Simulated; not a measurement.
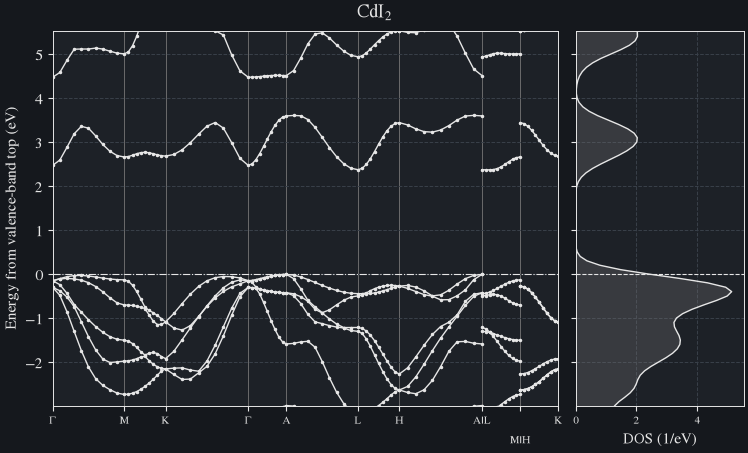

Band structure and density of states. Energies are counted from the top of the valence band. The DOS curve is built from the levels of the k mesh with Gaussians 0.55 eV wide, which also blur the band edges; ripples of that width can come from the mesh.

System: CdI2-type CdI2, space group P-3m1, 3 atoms in the cell, relaxed with r2SCAN+rVV10.

```cif
data_structure
_symmetry_space_group_name_H-M 'P-3m1'
_symmetry_Int_Tables_number 164
_cell_length_a 4.2484
_cell_length_b 4.2484
_cell_length_c 6.8844
_cell_angle_alpha 90.000
_cell_angle_beta 90.000
_cell_angle_gamma 120.000
_cell_volume 107.61
loop_
_atom_site_label
_atom_site_type_symbol
_atom_site_symmetry_multiplicity
_atom_site_Wyckoff_symbol
_atom_site_fract_x
_atom_site_fract_y
_atom_site_fract_z
_atom_site_occupancy
Cd1 Cd 1 a 0.00000 0.00000 0.00000 1
I1 I 2 d 0.33333 0.66667 0.24956 1
```

PBE, built-in PAW set, no spin polarisation, no spin-orbit coupling, 12×12×4 k mesh, 420 eV cutoff.

> Read off the fundamental gap and say whether it is direct.

A semiconductor. The gap along this path is 2.38 eV and indirect, from the valence-band top at A to the conduction-band bottom between L and M; the smallest direct gap is 2.62 eV, at Γ.

> Where is the tallest peak of the filled states in the window?

Within the window shown, the tallest peak of the filled states lies 0.4 eV under the valence-band top, at about 5.2 states per eV and cell.

Spin-orbit coupling is left out, which matters for I. LDA, GGA and most meta-GGA functionals understate gaps.

Cost: the PBE band structure behind this (3 atoms in its input) needed 18 s of wall time on 2 threads of Arm Neoverse N1. The command was `dft run input.yaml --threads 2 --pin off --max-ram 2211MiB --backend cpu --events-out ev --progress --plain --runs-dir out`. The host was shared, and the program was a development build.
